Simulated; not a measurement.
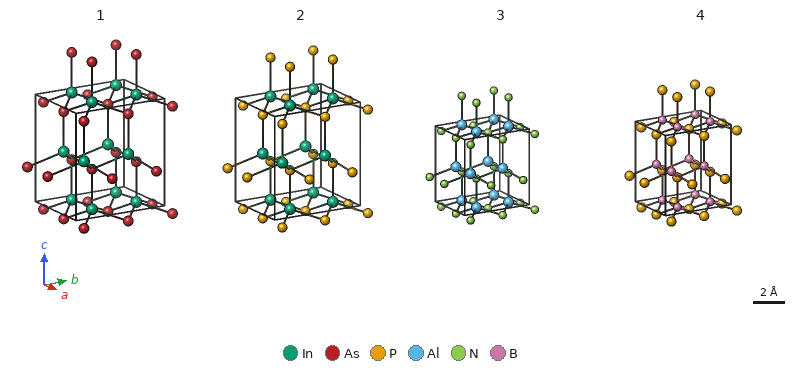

One structure type (space group P6_3mc for the parent) with different elements on its sites, each relaxed in cell and atoms to zero pressure (within 0.1 GPa). The picture is a ball-and-stick view of the cell of the calculation, repeated to show the pattern, seen slightly off an axis.

Level of theory: DFT PBEsol, scalar-relativistic, plane waves, PAW. Set-up: plane-wave cutoff 420 eV; k-point mesh 12 × 12 × 6; occupations gaussian; no spin polarisation. Smearing widths differ between the runs.

Give the formulas, and rank the crystals by volume per atom, smallest first.

3 = AlN (10.5 Å³), 4 = BP (11.5 Å³), 2 = InP (25.4 Å³), 1 = InAs (28.2 Å³).

Run times: 4 of the runs behind this (PBEsol cell relaxation) took 8.2 to 89 s of wall time each, on one thread of AMD EPYC 7R43 (Zen 3) or Intel Xeon Platinum 8259CL (Skylake/Cascade Lake). Shared hosts; development build.
